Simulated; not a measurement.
SrO

Input

```
crystal:
  lattice:
    - [0.0, 2.5698, 2.518404]
    - [2.5698, 0.0, 2.518404]
    - [2.5698, 2.5698, 0.0]
  atoms:
    - { symbol: Sr, position: [0.0, 0.0, 0.0] }
    - { symbol: O, position: [0.5, 0.5, 0.5] }
kpoints:
  mp_grid: { grid: [8, 8, 8] }
scf:
  occupations: { method: fermi_dirac, width: 0.02 }
hamiltonian:
  xc: pbe
  pseudopotentials: { kind: paw }
output:
  forces: true
  stress: true
  eigenvalues: true
  efg: { contact_densities: true }
  write_density: true
  write_potential: true
  elf: true
  volumetric_format: npy
```

Run with:

```sh
dft run input.yaml --threads 1 --pin off --max-ram 3072MiB --backend cpu --events-out ev --progress --plain --runs-dir out
```

Below, planes, directions and counts refer to the conventional cell (a = 3.63 Å, b = 3.63 Å, c = 5.04 Å, α = 90.00°, β = 90.00°, γ = 90.00°).

Space group I4/mmm; changed on purpose from its base cell (zz strain of -2 %, PAW files); computed pressure about 5 GPa in this cell.

Theory: DFT, PBE, PAW with the program's default frozen-core files, scalar-relativistic.

Predict the valence pseudo-density and electron localisation function between the atoms.

Answer. Sr–O (2.52 Å): ρ is about 0.26 e/Å³ halfway; the ELF is about 0.10 at the midpoint; a closed-shell, largely ionic contact.

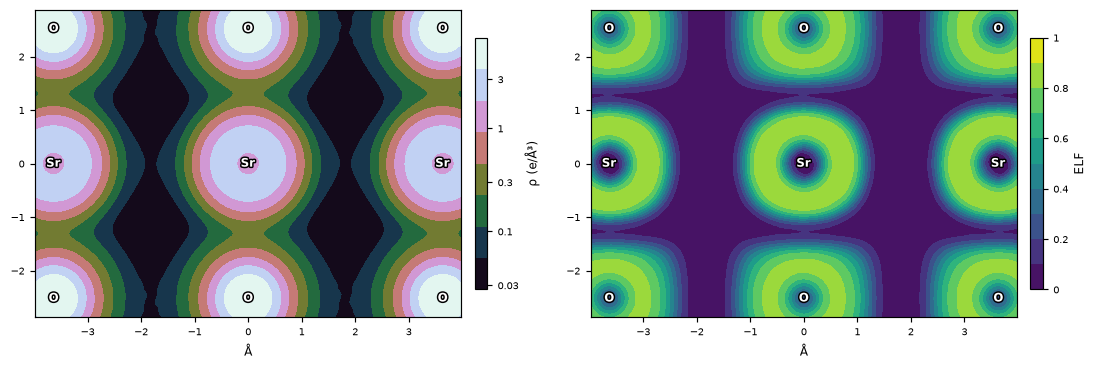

Computed valence pseudo-density and electron localisation function on the (100) plane of the conventional cell, in this order. 

Core electrons are frozen (PAW), and the valence fields are smoothed inside the atomic spheres.

The run behind this (2 atoms in its input) took 2.7 s on one thread of Intel Xeon Platinum 8488C (Sapphire Rapids), with a peak memory of 0.38 GiB. The host was shared with other jobs. The program was a development build.
